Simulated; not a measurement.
# TiAg: what the electrons do

Space group P4/nmm; the calculation finds a residual pressure of about −8 GPa at this fixed cell. The cell comes from a database of computed structures, not from a measurement.

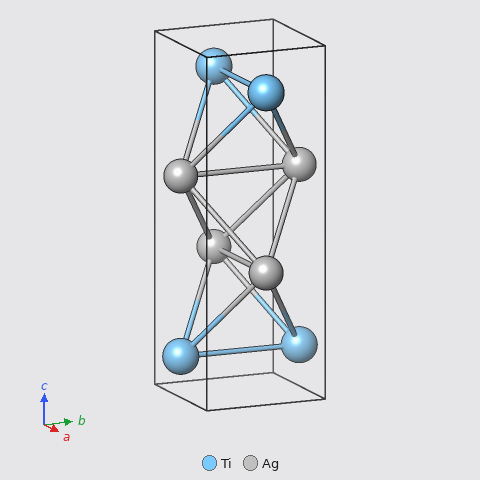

The conventional cell.

Input file:

```
crystal:
  lattice:
    - [2.90381219, 0.0, 0.0]
    - [0.0, 2.90381219, 0.0]
    - [0.0, 0.0, 8.13270293]
  atoms:
    - { symbol: Ti, position: [0.0, 0.5, 0.883488] }
    - { symbol: Ti, position: [0.5, 0.0, 0.116512] }
    - { symbol: Ag, position: [0.0, 0.5, 0.3732514] }
    - { symbol: Ag, position: [0.5, 0.0, 0.6267486] }
basis:
  ecutwfc: 420
  fft_grid_basis: typed
kpoints:
  mp_grid: { grid: [12, 12, 4] }
hamiltonian:
  xc: lda
  pseudopotentials: { kind: paw }
scf:
  occupations: { method: gaussian, width: 0.05 }
output:
  forces: true
  stress: true
  eigenvalues: true
  bader: true
  write_density: true
  volumetric_format: npy
  elf: true
```

Launched as:

```sh
dft run input.yaml --threads 1 --pin off --max-ram 2560MiB --backend cpu --events-out ev --progress --plain --runs-dir out
```

The picture shows the conventional cell (a = 2.90 Å, b = 2.90 Å, c = 8.13 Å, α = 90.00°, β = 90.00°, γ = 90.00°).

Theory: DFT LDA, scalar-relativistic, plane waves, PAW.

Core electrons are frozen (PAW), so the maps are meaningful between the atoms, not at the nuclei.

### 1. Bonding charge

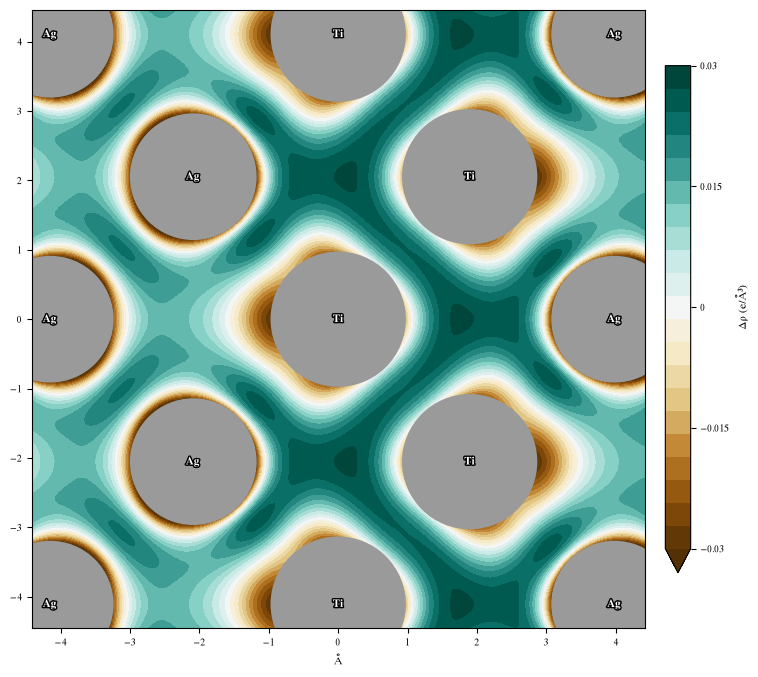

*Density of the crystal less the sum of free-atom densities: a map on the (11̄0) plane of the conventional cell, with grey discs over the atomic cores. Cores are masked to 1.0 Å (Ti) and 0.9 Å (Ag).*

Q: Describe the bonding charge.

A: Ti–Ti (2.79 Å): Δρ is +0.02 e/Å³ at the midpoint.
Ag–Ag (2.90 Å): Δρ is +0.03 e/Å³ at the midpoint.
Ag–Ti (2.93 Å): Δρ is +0.019 e/Å³ at the midpoint.
Over the whole cell, outside the masked cores, the largest gain, 0.08 e/Å³, lies 1.7 Å from a titanium nucleus, and the largest loss lies at the edge of the masked core of Ag.
The rearranged charge, half the integral of |Δρ|, is about 0.22 e an atom.

### 2. One group of states

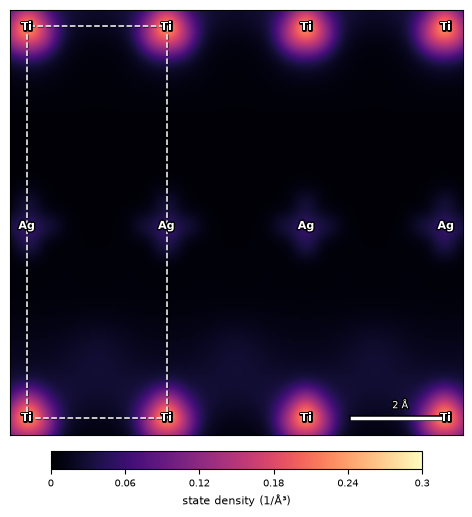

Density of the Kohn–Sham states from −1.2 to 0.0 eV about the Fermi level (the filled states just under the Fermi level), scaled to one electron a cell: a map on the (010) plane of the conventional cell.

Q: What is the character of these states?

A: Projected on a minimal set of atomic orbitals (Löwdin), they are Ti 3d (80 %) and Ag 5s (10 %).
In space (atomic cells sized by Bader volumes) the density divides as Ti about 80 % and Ag about 20 %.

### 3. Change of volume

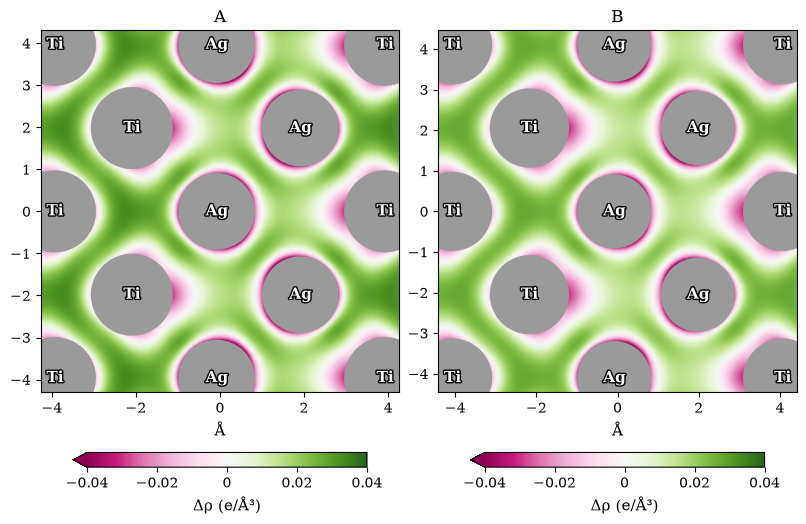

TiAg: deformation density on the (11̄0) plane of the conventional cell at two volumes, with the same fractional coordinates and one colour scale. Grey discs cover the cores. Panel A has 90 % of the volume of panel B.

Q: How do bonds, bonding charge and pressure respond to this change of volume?

A: From B to A, Ag–Ag goes from 2.90 to 2.80 Å, and Δρ at its midpoint from +0.03 to +0.04 e/Å³. From B to A, Ag–Ti goes from 2.93 to 2.83 Å, and Δρ at its midpoint from +0.019 to +0.02 e/Å³. The pressure is −7.9 GPa in B and 5.7 GPa in A. The rearranged charge is 0.22 e an atom in B and 0.23 e in A.

### 4. Taking out a sublattice

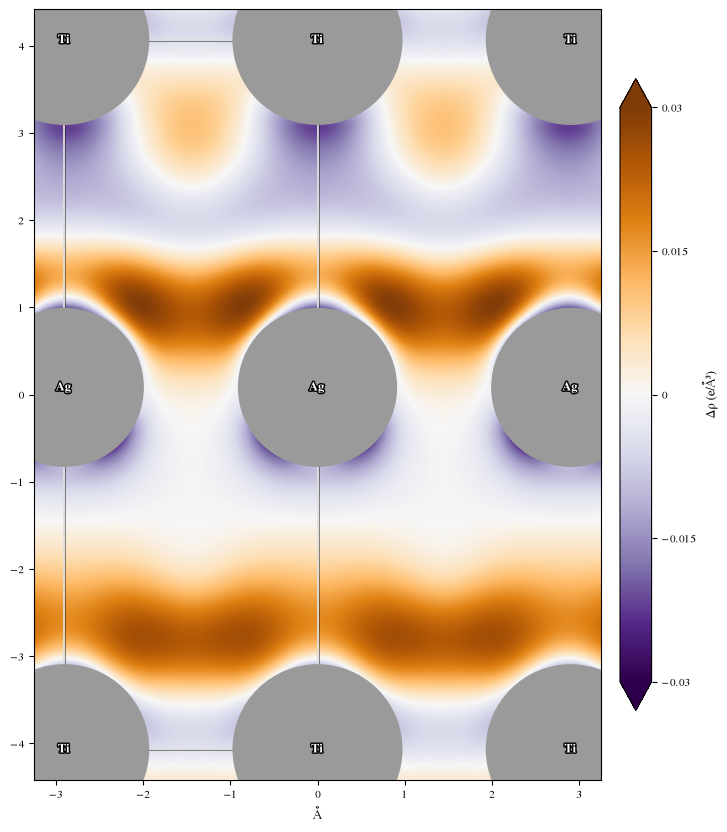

Density of the crystal less the densities of its Ag sublattice and of the rest (Ti), each computed alone with the atoms in place (the rest with spin, the Ag sublattice without): a map on the (100) plane of the conventional cell, with grey discs over the atomic cores. Cores are masked to 1.0 Å (Ti) and 0.9 Å (Ag).

Q: What does the difference density show?

A: Over the whole cell, outside the masked cores, the largest gain, 0.04 e/Å³, lies 1.3 Å from a silver nucleus and 1.6 Å from a titanium one, and the largest loss lies at the edge of the masked cores of Ti and Ag.
About 0.2 e is rearranged for each Ag atom.

Q: How much energy binds the Ag sublattice to the rest, with both frozen?

A: E(crystal) − E(Ag sublattice) − E(rest) is −1.9 eV for each Ag atom (negative: bound). The references are the frozen sublattices, not the elements, so this isn't a formation energy. A moment in a sublattice run without spin would make it less negative.

### 5. Putting it together

The two pressures give a mean stiffness −ΔP/Δln V of about 129 GPa over this range, with the atoms held at their fractional positions.

Run times: 5 timed runs behind this (inputs of 2 to 4 atoms) took 19 to 54 s of wall time each (median 52 s), on one thread of Arm Neoverse N1. The hosts were shared, so the times are rough. The program was a development build.
